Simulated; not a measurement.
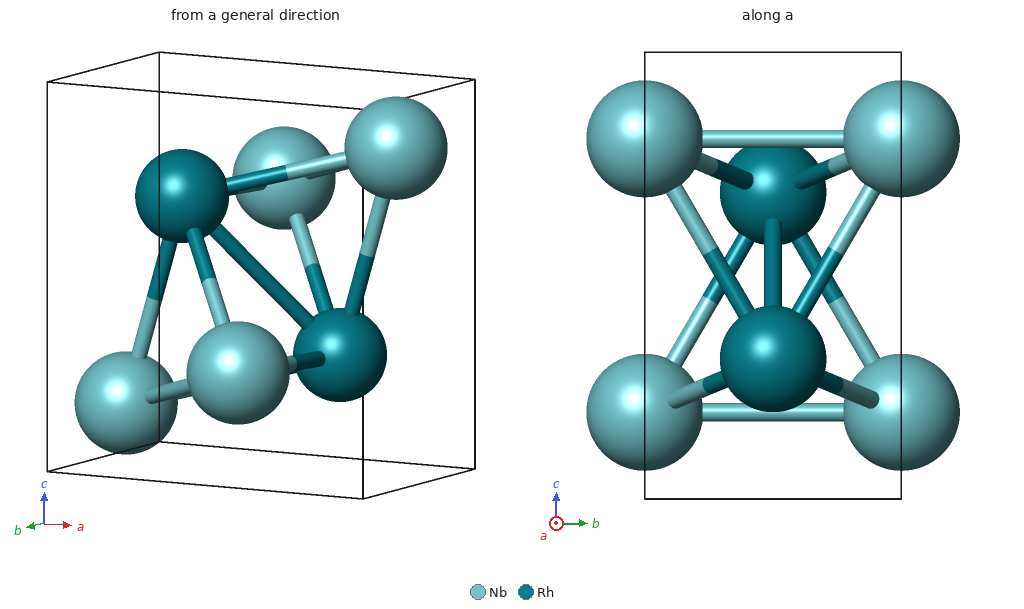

This ball-and-stick model is shown from a general direction and along the a axis. The wireframe shows the conventional unit cell.

Edges and angles: a = 4.551 Å, b = 2.836 Å, c = 4.939 Å, α = 90.00°, β = 90.00°, γ = 90.00°.

### Which compound is drawn?

NbRh. The cell holds 2 Nb, 2 Rh, counting shared atoms by their share.

### What space-group symmetry does the structure have?

Pmma (No. 51), with Nb on 2e and Rh on 2f.

### How far does the bonding extend?

The bonds build a three-dimensional framework.

The cell started as a structure as deposited in the Crystallography Open Database. The geometry comes from a coarse first relaxation with DFT PBE, scalar-relativistic, plane waves, PAW.

The PBE cell relaxation behind this (4 atoms in its input) took 38 s on one thread of AMD EPYC 7R43 (Zen 3), with a peak memory of 0.44 GiB. The host was shared, and the program was a development build.
